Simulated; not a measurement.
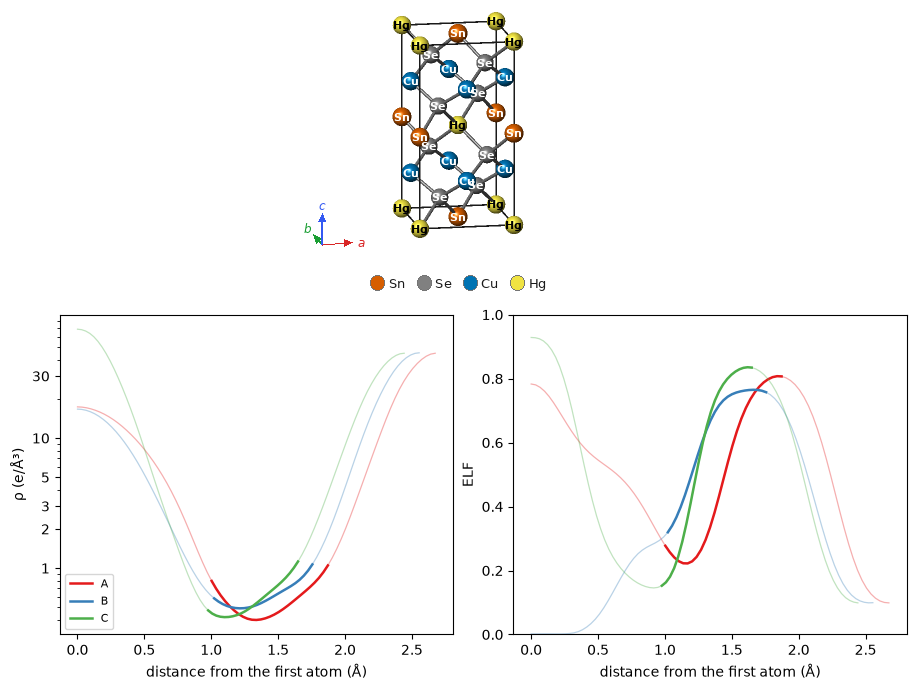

Figure 1: Cu2SnHgSe4. Valence pseudo-density and electron localisation function along straight lines between neighbouring atoms. Thin, pale parts lie inside the atomic spheres. The structure is drawn too.

Space group I-42m; not relaxed (largest force 0.6 eV/Å); computed pressure about 2 GPa in this cell; computed without spin polarisation.

Theory: DFT, PAW plane waves, PBE.

Core electrons are frozen (PAW), and the valence fields are smoothed inside the atomic spheres.

> Which curve belongs to which contact (Cu–Se, Hg–Se and Sn–Se)? The first atom named is at distance zero.

Curve A: Hg–Se (2.67 Å): ρ is about 0.4 e/Å³ halfway; the ELF is about 0.35 at the midpoint and 0.20 at its lowest between the atoms. Curve B: Sn–Se (2.55 Å): ρ is about 0.5 e/Å³ halfway; the ELF is about 0.60 at the midpoint. Curve C: Cu–Se (2.44 Å): ρ at the midpoint is about 0.45 e/Å³; the ELF is about 0.45 at the midpoint.

The run behind this (8 atoms in its input) took 3.9 min on one thread (processor not recorded). Command: `dft run input.yaml --threads 1 --pin off --max-ram 2560MiB --backend cpu --events-out ev --progress --plain --runs-dir out`. The program was a development build.
